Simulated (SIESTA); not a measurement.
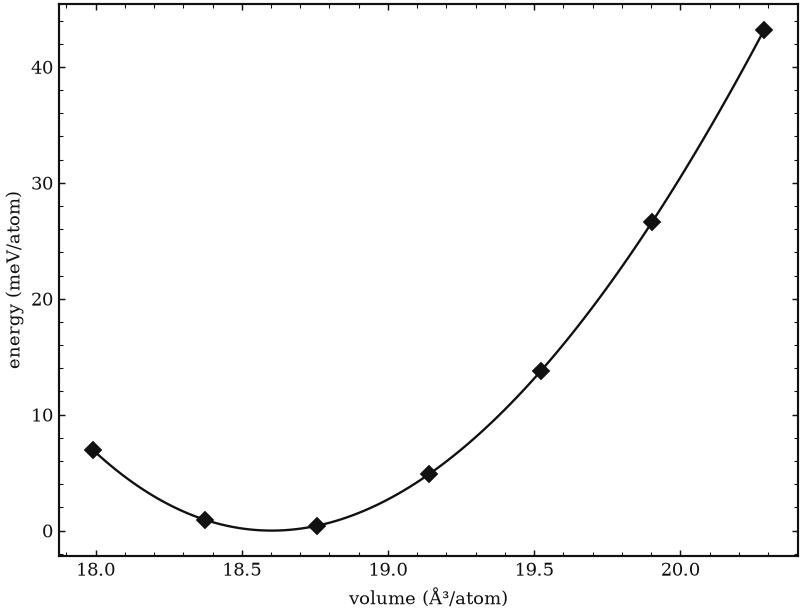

The figure shows the energy against volume.

Method: DFT in numerical atomic orbitals with pseudopotentials, no spin polarisation; energies at scaled volumes of the given cell, shape and fractions fixed, counted from the fit's minimum, third-order Birch-Murnaghan fit (SIESTA 5.4.2). Level: PBEsol.

### For which of these solids was it computed?
A. TiS₂, P-3m1 (No. 164)
B. MoN₂, P4/mbm (No. 127)
C. BPd₂, Pnnm (No. 58)

A, TiS₂: energy from 0.41 meV/atom to 43.22 meV/atom, V0 18.6 Å³/atom, B0 105 GPa. The others give: MoN₂, energy from 0.73 meV/atom to 46.95 meV/atom, V0 8.618 Å³/atom, B0 375 GPa; BPd₂, energy from 0.01 meV/atom to 34.43 meV/atom, V0 12.48 Å³/atom, B0 206 GPa.

For BPd₂, limits of the calculation: mulliken charges of long orbitals; the atomic fractions, and in a volume scan the shape, are frozen while scaling, which makes layered, chain and framework solids too stiff.

For MoN₂, limits of the calculation: mulliken charges of long orbitals; the atomic fractions, and in a volume scan the shape, are frozen while scaling, which makes layered, chain and framework solids too stiff.

For TiS₂, limits of the calculation: mulliken charges of long orbitals; the atomic fractions, and in a volume scan the shape, are frozen while scaling, which makes layered, chain and framework solids too stiff.

Timing: 3 timed runs behind this (PBEsol equation of state; inputs of 3 to 6 atoms) needed 5.7 to 53 min of wall time each, on one thread of various Arm Neoverse and Intel Xeon processors. The hosts were shared with other jobs, which can slow a run.
